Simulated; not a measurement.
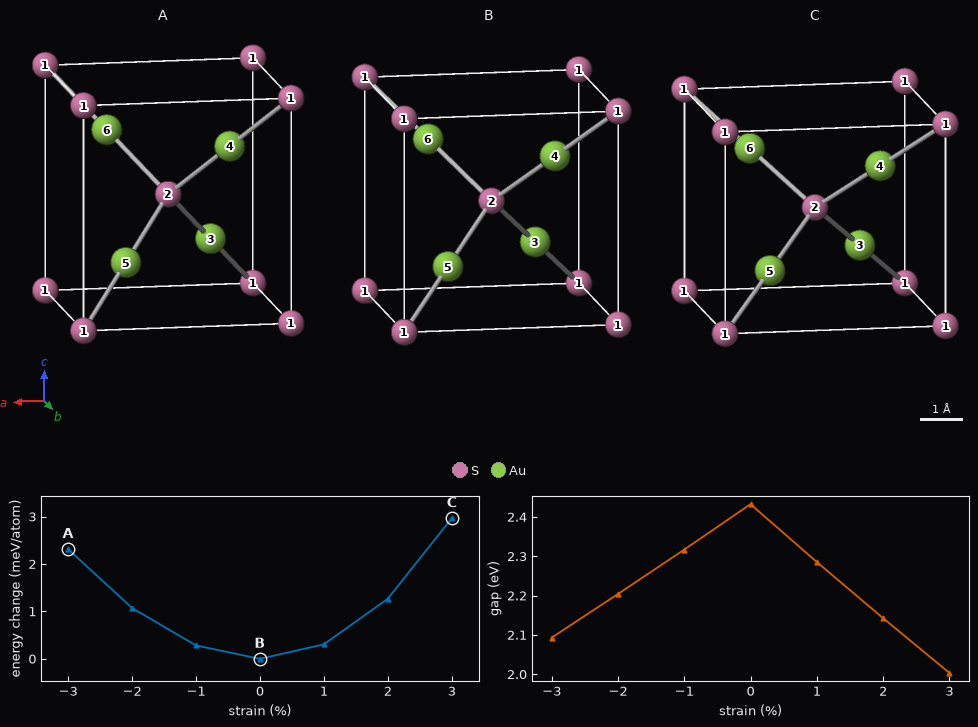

Members of a series of calculations on crystalline Au2S (set up in Pn-3m), marked on the first curve. A ball-and-stick model of the cell of the calculation, seen from a free direction.

The calculation used DFT r2SCAN, scalar-relativistic, plane waves, PAW. Settings: plane-wave cutoff 500 eV; k-point mesh 6 × 6 × 6; occupations gaussian; smearing width 0.02 eV; no spin polarisation.

Question: Describe the series.

Answer: Biaxial strain in the a–b plane, c and atoms relaxed. A (strain −3.0 %): energy change 2.3 meV/atom, volume 24.32 Å³ per atom, gap 2.09 eV. B (strain 0.0 %): energy change 0.0 meV/atom, volume 24.51 Å³ per atom, gap 2.43 eV. C (strain 3.0 %): energy change 3.0 meV/atom, volume 24.57 Å³ per atom, gap 2.00 eV. The rest compares A with C. Cell: a = b 5.120 → 5.437 Å (+6.2 %), c 5.568 → 4.988 Å (−10.4 %). Volume +1.0 %. Some distances before and after: Au–S 2.283 → 2.291 Å.

Wall-clock times with 6 atoms in the input, where recorded: r2SCAN single point, 15 s; r2SCAN cell relaxation (6 runs), 1.9 to 4.5 min each. They ran on one thread of Intel Xeon Platinum 8375C (Ice Lake). This isn't a like-for-like benchmark. The hosts were shared with other jobs. The program was a development build.
